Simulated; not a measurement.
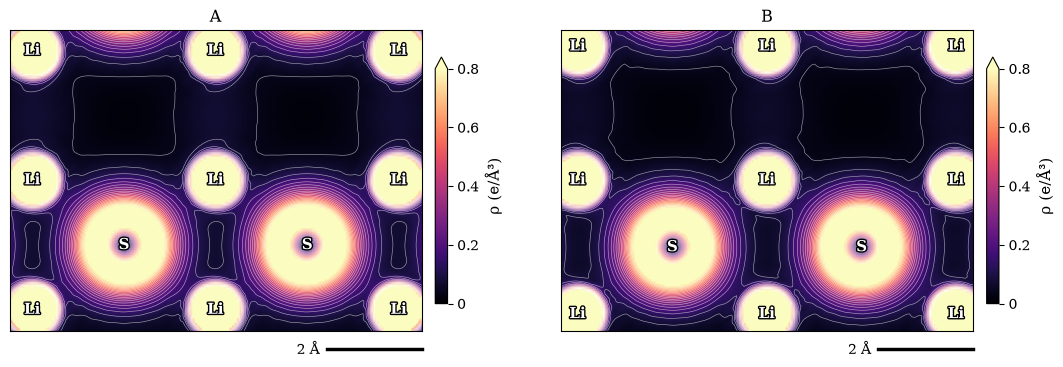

Li2S. The valence pseudo-density of two cells that differ in size, on the (11̄0) plane of each (indices in the axes of the calculation cell), at one length scale and on one colour scale: B has 15.0 Å³ an atom and A 13.6.

Computed with DFT PBE, scalar-relativistic, plane waves, PAW.

Core electrons are frozen (PAW), and the valence fields are smoothed inside the atomic spheres.

The larger cell:

```cif
data_structure
_symmetry_space_group_name_H-M 'P 1'
_symmetry_Int_Tables_number 1
_cell_length_a 3.9937
_cell_length_b 3.9937
_cell_length_c 3.9937
_cell_angle_alpha 60.000
_cell_angle_beta 60.000
_cell_angle_gamma 60.000
_cell_volume 45.04
loop_
_atom_site_label
_atom_site_type_symbol
_atom_site_fract_x
_atom_site_fract_y
_atom_site_fract_z
_atom_site_occupancy
Li1 Li 0.25000 0.25000 0.25000 1
Li2 Li 0.75000 0.75000 0.75000 1
S1 S 0.00000 0.00000 0.00000 1
```

The smaller cell: a = 3.866 Å, b = 3.866 Å, c = 3.866 Å, α = 60.00°, β = 60.00°, γ = 60.00°.

What changes from the larger cell to the smaller?

From the larger cell to the smaller, the shortest Li–S contact goes from 2.45 to 2.37 Å, and the density at its midpoint from 0.3 to 0.34 e/Å³; the pressure goes from 1.3 to 7 GPa; the Kohn–Sham gap goes from 3.4 eV to 3.3 eV.

Time and hardware: of two timed runs behind this (PBE single point; inputs of 3 atoms), the shorter took 2.9 s of wall time and the longer 3 s, on one thread of AMD EPYC (Zen 3). Launch command: `dft run input.yaml --threads 1 --pin off --max-ram 2560MiB --backend cpu --events-out ev --progress --plain --runs-dir out`. The hosts were shared, so the times are rough. The program was a development build.
